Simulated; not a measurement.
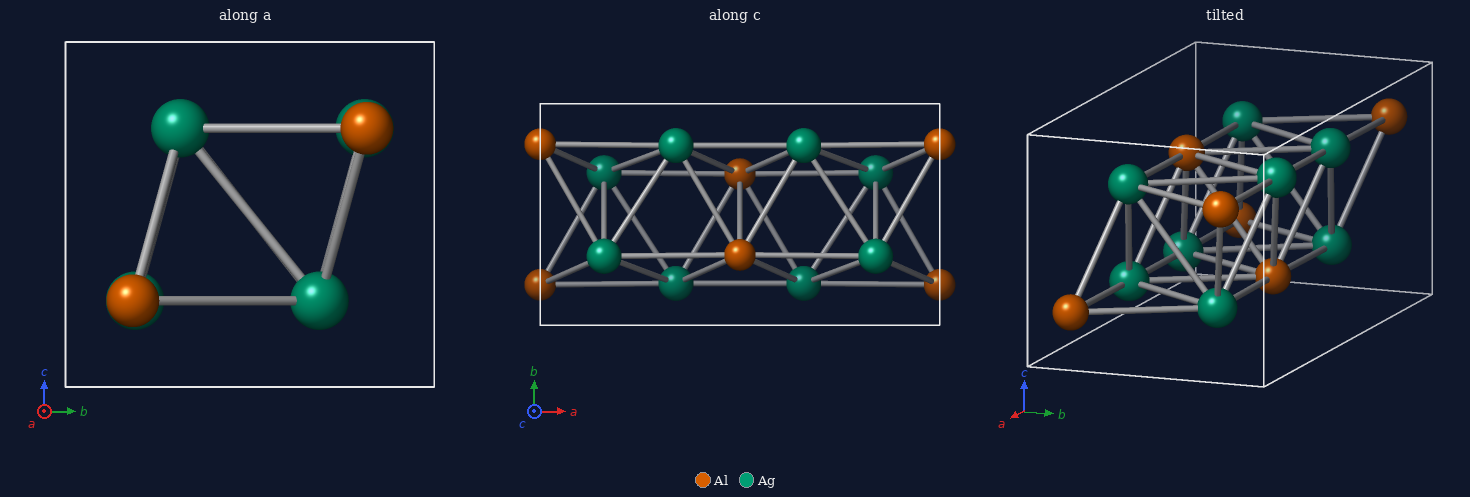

Shown here is a ball-and-stick view of the crystal, taken along the a axis, along the c axis and slightly off an axis. Atoms at the boundary of the conventional unit cell (the box) are drawn once for each face, edge or corner they touch.

Cell parameters: a = 8.909 Å, b = 4.936 Å, c = 4.617 Å, α = 90.00°, β = 90.00°, γ = 90.00°.

> What ratio of elements does the structure have?

AlAg₂. The cell holds 4 Al, 8 Ag, counting shared atoms by their share.

> State the lattice type.

Base-centred orthorhombic.

> Space group?

Cmcm (No. 63), with Al on 4c and Ag on 8g.

The cell started as a structure listed in the Materials Project. This is the structure after a relaxation with DFT PBE, scalar-relativistic, plane waves, PAW.

The PBE cell relaxation behind this (6 atoms in its input) needed 3.8 min on one thread of Arm Neoverse V1, with a peak memory of 0.76 GiB. The host was shared, and the program was a development build.
